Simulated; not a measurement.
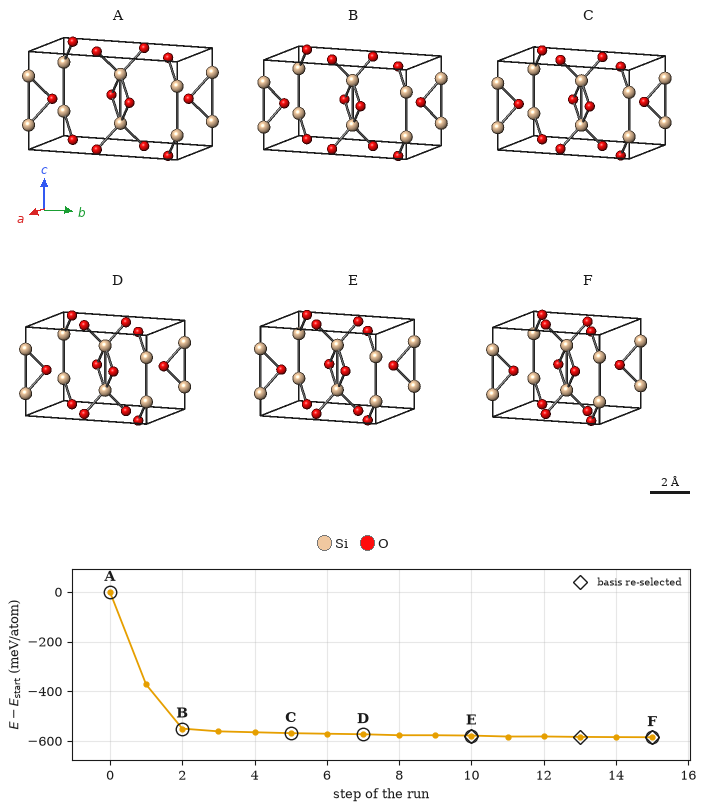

Frames of a relaxation of a crystal of SiO₂ (set up in Ibam) (coarse preliminary run), marked on the history of the run. A ball-and-stick model of the conventional cell (2 times the calculation's cell), seen from a free direction. Lengths and directions refer to the drawn axes.

Method: DFT PBEsol, scalar-relativistic, plane waves, PAW. Set-up: plane-wave cutoff 420 eV; k-point mesh 6 × 6 × 6; occupations gaussian; smearing width 0.1 eV; no spin polarisation; cell and atoms relaxed; force threshold 0.05 eV/Å; at most 80 steps.

Q: Describe the path.

A: After 12 accepted moves (15 points after the start) the energy has fallen by 585 meV per atom. The largest force component goes from 3.6 to 0.0038 eV/Å. The pressure goes from −27.22 to 0.09 GPa. The SCF was repeated 3 times at an unchanged geometry on a basis and grid sized afresh for the cell, which shifted the energy by 1.7 meV per atom at most. The largest moves relative to the cell, 0.35 Å, are those of O atoms. Si stays in place. The drawn cell changes as follows: a 4.720 → 5.518 Å (+16.9 %), b 8.360 → 6.016 Å (−28.0 %), c 5.160 → 4.706 Å (−8.8 %); the volume changes by −23.3 %. Near-neighbour distances that change, for instance: Si–Si 2.580 → 2.353 Å, O–Si 1.866 → 1.666 Å. Among the angles between lasting bonds that change: O–Si–O 116.2° → 119.1°, O–Si–O 92.5° → 90.2°, Si–O–Si 87.5° → 89.8°. The space group stays Ibam (No. 72). The run took roughly 70 core-seconds on a shared host. From step 0 to 2: O atoms move most (0.17 Å), volume −13.1 %, energy −550 meV per atom. From step 2 to 5: O atoms move most (0.08 Å), volume −5.6 %, energy −18.4 meV per atom. From step 5 to 7: O atoms move most (0.08 Å), volume −2.8 %, energy −4.4 meV per atom. From step 7 to 10: O atoms move most (0.03 Å), volume −3.3 %, energy −5.3 meV per atom. From step 10 to 15: O atoms move most (0.10 Å), volume −0.6 %, energy −6.7 meV per atom.

```json
{"step": "0", "E − E(0), meV/atom": "0.00", "largest force component, eV/Å": "3.6129", "pressure, GPa": "-27.22", "volume, Å³/atom": "16.967", "note": ""}
{"step": "1", "E − E(0), meV/atom": "-372.45", "largest force component, eV/Å": "2.3426", "pressure, GPa": "-18.89", "volume, Å³/atom": "15.847", "note": ""}
{"step": "2", "E − E(0), meV/atom": "-550.01", "largest force component, eV/Å": "0.8710", "pressure, GPa": "4.07", "volume, Å³/atom": "14.749", "note": ""}
{"step": "3", "E − E(0), meV/atom": "-561.09", "largest force component, eV/Å": "0.0866", "pressure, GPa": "-1.64", "volume, Å³/atom": "14.661", "note": ""}
{"step": "4", "E − E(0), meV/atom": "-564.77", "largest force component, eV/Å": "0.0403", "pressure, GPa": "-0.55", "volume, Å³/atom": "14.305", "note": ""}
{"step": "5", "E − E(0), meV/atom": "-568.38", "largest force component, eV/Å": "0.0648", "pressure, GPa": "1.04", "volume, Å³/atom": "13.924", "note": ""}
{"step": "6", "E − E(0), meV/atom": "-570.66", "largest force component, eV/Å": "0.1528", "pressure, GPa": "1.94", "volume, Å³/atom": "13.697", "note": ""}
{"step": "7", "E − E(0), meV/atom": "-572.76", "largest force component, eV/Å": "0.1556", "pressure, GPa": "1.72", "volume, Å³/atom": "13.539", "note": ""}
{"step": "8", "E − E(0), meV/atom": "-576.71", "largest force component, eV/Å": "0.0350", "pressure, GPa": "0.24", "volume, Å³/atom": "13.076", "note": ""}
{"step": "9", "E − E(0), meV/atom": "-576.75", "largest force component, eV/Å": "0.0339", "pressure, GPa": "-0.20", "volume, Å³/atom": "13.097", "note": ""}
{"step": "10", "E − E(0), meV/atom": "-578.07", "largest force component, eV/Å": "0.0391", "pressure, GPa": "-0.29", "volume, Å³/atom": "13.097", "note": "same geometry, new basis"}
{"step": "11", "E − E(0), meV/atom": "-581.97", "largest force component, eV/Å": "0.0098", "pressure, GPa": "0.31", "volume, Å³/atom": "12.770", "note": ""}
{"step": "12", "E − E(0), meV/atom": "-581.76", "largest force component, eV/Å": "0.0049", "pressure, GPa": "-0.04", "volume, Å³/atom": "12.975", "note": ""}
{"step": "13", "E − E(0), meV/atom": "-583.44", "largest force component, eV/Å": "0.0052", "pressure, GPa": "0.12", "volume, Å³/atom": "12.975", "note": "same geometry, new basis"}
{"step": "14", "E − E(0), meV/atom": "-584.27", "largest force component, eV/Å": "0.0035", "pressure, GPa": "0.03", "volume, Å³/atom": "13.017", "note": ""}
{"step": "15", "E − E(0), meV/atom": "-584.77", "largest force component, eV/Å": "0.0038", "pressure, GPa": "0.09", "volume, Å³/atom": "13.017", "note": "same geometry, new basis"}
```
